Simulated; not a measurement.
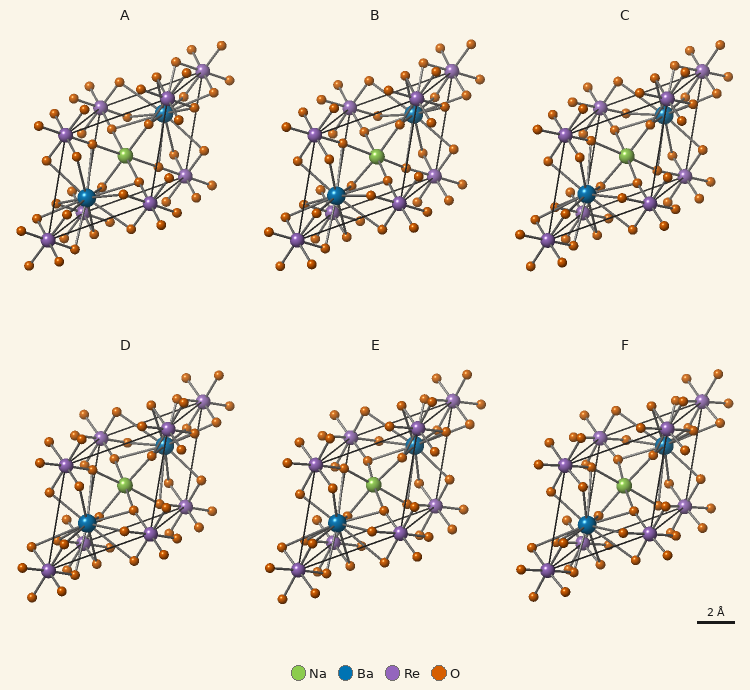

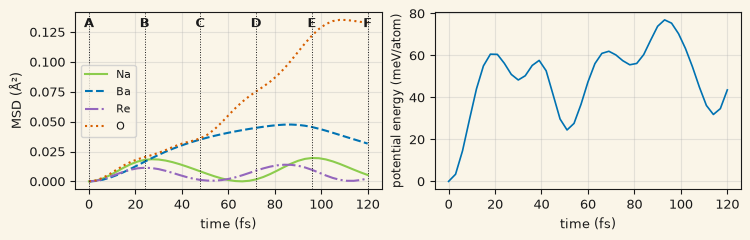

First-principles dynamics of a 10-atom cell of Ba2NaReO6 (set up in Fm-3m), 120 fs long. Frames (A at 0 fs, B at 24 fs, C at 48 fs, D at 72 fs, E at 96 fs, F at 120 fs) and the history of the run. A ball-and-stick model of the reduced simulation cell, seen slightly off an axis. Bonds to atoms that aren't drawn are left out. Lengths and directions refer to the drawn axes.

These are results of DFT, PAW plane waves, PBE, not measurements. Settings: plane-wave cutoff 420 eV; k-point mesh 3 × 3 × 3; Fermi-Dirac smearing 0.1 eV; constant energy (NVE); velocities drawn for 900 K; time step 3 fs.

Q: What happens in this trajectory?

A: Root-mean-square distances from the starting positions over the second half, with the common drift of all atoms taken out: O 0.32 Å, Ba 0.21 Å, Na 0.10 Å, Re 0.08 Å. The run lasts only 120 fs, too short to tell vibration from diffusion. The mean temperature in the second half is 418 K (standard deviation 108 K). The potential energy in the second half lies on average 56.6 meV per atom above the first frame.

Time and hardware: the run behind this (10 atoms in its input) needed 2.9 min of wall time on 2 threads of Arm Neoverse V2. The command was `dft run input.yaml --threads 2 --pin off --max-ram 2560MiB --backend cpu --events-out ev --progress --plain --runs-dir out`. The host was shared with other jobs. The program was a development build.
